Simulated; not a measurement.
Single-point calculation of HgF

HgF (4 atoms in the cell), set up with DFT, PBEsol, paw_fr, spin-orbit coupling.

The structure derives from an entry of the Crystallography Open Database.

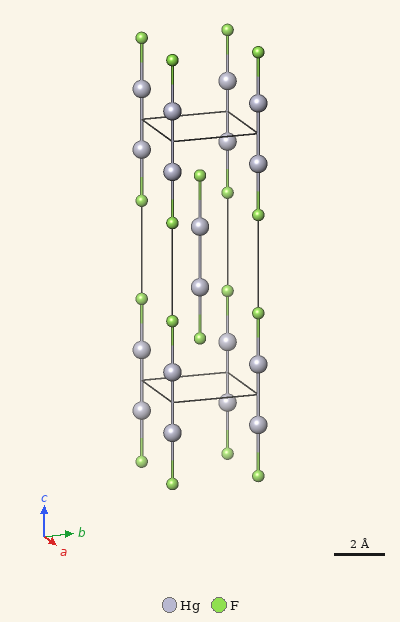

**Figure 1.** The structure (ball-and-stick view of the cell 2 times as large as that of the calculation, set on its symmetry axes, seen slightly off an axis). An atom can appear more than once, as a periodic image.

### Input
```yaml
crystal:
  lattice:
    - [-1.8371350412, 1.8371350412, 5.44382123136]
    - [1.8371350412, -1.8371350412, 5.44382123136]
    - [1.8371350412, 1.8371350412, -5.44382123136]
  atoms:
    - { symbol: Xx, position: [0.116057028203, 0.116057028203, 0.0] }
    - { symbol: Hg, position: [0.883942971797, 0.883942971797, 0.0] }
    - { symbol: F, position: [0.311919403552, 0.311919403552, 0.0] }
    - { symbol: F, position: [0.688080596448, 0.688080596448, 0.0] }
kpoints:
  mp_grid: { grid: [8, 8, 8] }
scf:
  occupations: { method: fixed }
  max_iter: 50
hamiltonian:
  xc: pbesol
  pseudopotentials: { kind: paw_fr }
magnetization:
  noncollinear: true
  spin_orbit: true
output:
  forces: true
  stress: true
  eigenvalues: true
  eigenstates:
    nscf_kmesh: { grid: [10, 10, 10] }
    de_dk: true
    e_range: [-9, 11.66394469437]
checkpoint:
  write: ck
  write_wavefunctions: false
```

Command:
```bash
dft run input.yaml --threads 2 --pin off --max-ram 6144MiB --backend cpu --events-out ev --progress --plain --runs-dir out
```

### Output
```
Error: YAML parse error: error: line 7 column 17: `Xx` is not an element symbol (H … Og, case-exact)
 --> <input>:7:17
  |
5 |     - [1.8371350412, 1.8371350412, -5.44382123136]
6 |   atoms:
7 |     - { symbol: Xx, position: [0.116057028203, 0.116057028203, 0.0] }
  |                 ^ `Xx` is not an element symbol (H … Og, case-exact)
8 |     - { symbol: Hg, position: [0.883942971797, 0.883942971797, 0.0] }
9 |     - { symbol: F, position: [0.311919403552, 0.311919403552, 0.0] }
  |
```

### What the run reported

| quantity | value |
| --- | --- |
| outcome | refused by the program |
| space group (tolerance 0.01 Å) | I4/mmm (139) |
| hardware | 2 threads of Arm Neoverse V2, 24 GiB of memory available, shared host |

A setting was made wrong on purpose: an unknown element (`crystal.atoms[0].symbol`). The program refused the input: “YAML parse error: error: line 7 column 17: `Xx` is not an element symbol (H … Og, case-exact) --> <input>:7:17 | 5 | - [1.8371350412, 1.8371350412, -5.44382123136] 6 | atoms: 7 | - { symbol: Xx, position: [0.116057028203, 0.116057028203, 0.0] } | ^ `Xx` is not an element symbol (H … Og, case-exact) 8 | - { symbol: Hg, …”

The run behind this (4 atoms in its input) lasted 0.02 s of wall time on 2 threads of Arm Neoverse V2. The machine was shared, and the program was a development build.
